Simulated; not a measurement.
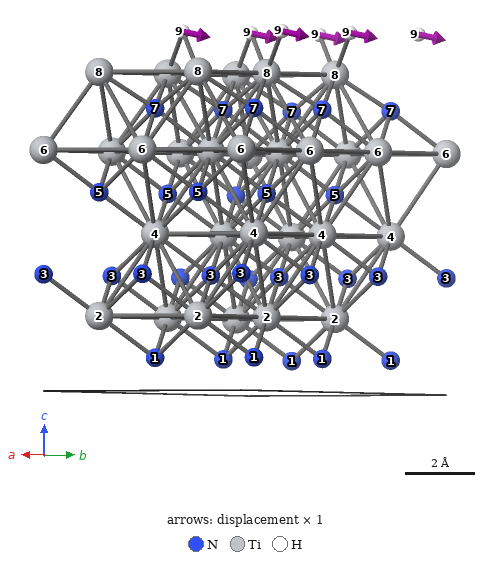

A constrained relaxation of a slab of composition Ti$_{4}$HN$_{4}$ (cut from the Fm-3m phase). The starting structure is drawn; purple arrows show the displacements, at their true length.

The picture is a ball-and-stick view of the 3 × 2 repeat of the cell, outlined in the plane, without the vacuum, seen from a free direction.

Case: H put at a bridge Ti-Ti site. The slab is the (1 1 1) face of TiN with H on it. 4 atoms are held fixed.

Theory: DFT PBEsol, scalar-relativistic, plane waves, PAW. Set-up: plane-wave cutoff 420 eV; k-point mesh 12 × 12 × 1; occupations gaussian; smearing width 0.1 eV; no spin polarisation; dipole correction; atoms relaxed in a fixed cell; force threshold 0.03 eV/Å; at most 70 steps.

> Which element moves most?

Hydrogen: up to 0.87 Å, against 0.05 Å for titanium.

> Describe the change and its energy.

The atom that moves furthest is H9 (0.87 Å at 79° to the normal (−c side)). By element the largest moves are H 0.87 Å, Ti 0.05 Å, N 0.02 Å. The cell stays as it was. Some distances before and after: Ti8–H9 2.840 → 1.980 Å, Ti8–H9 (another image) 1.910 → 1.980 Å, N7–Ti8 2.017 → 2.049 Å, Ti6–Ti8 2.870 → 2.891 Å. Among the angles between lasting bonds that change: Ti8–H9–Ti8 102.2° → 97.3°, Ti6–N7–Ti8 175.8° → 178.0°. After 6 geometry steps the energy has fallen by 0.442 eV per cell of the calculation. Largest force component left free by the constraints: 0.61 eV/Å at the start, 0.0021 eV/Å at the end. The run took 2.1 min on 2 threads of Intel(R) Xeon(R) Platinum 8488C (Sapphire Rapids), on a shared host, peak memory 0.69 GiB.

Limits of the set-up: the cell has an odd number of electrons but was run without spin polarisation; the periodic images lie only 3.0 Å apart, so the values are limited by the cell's size.
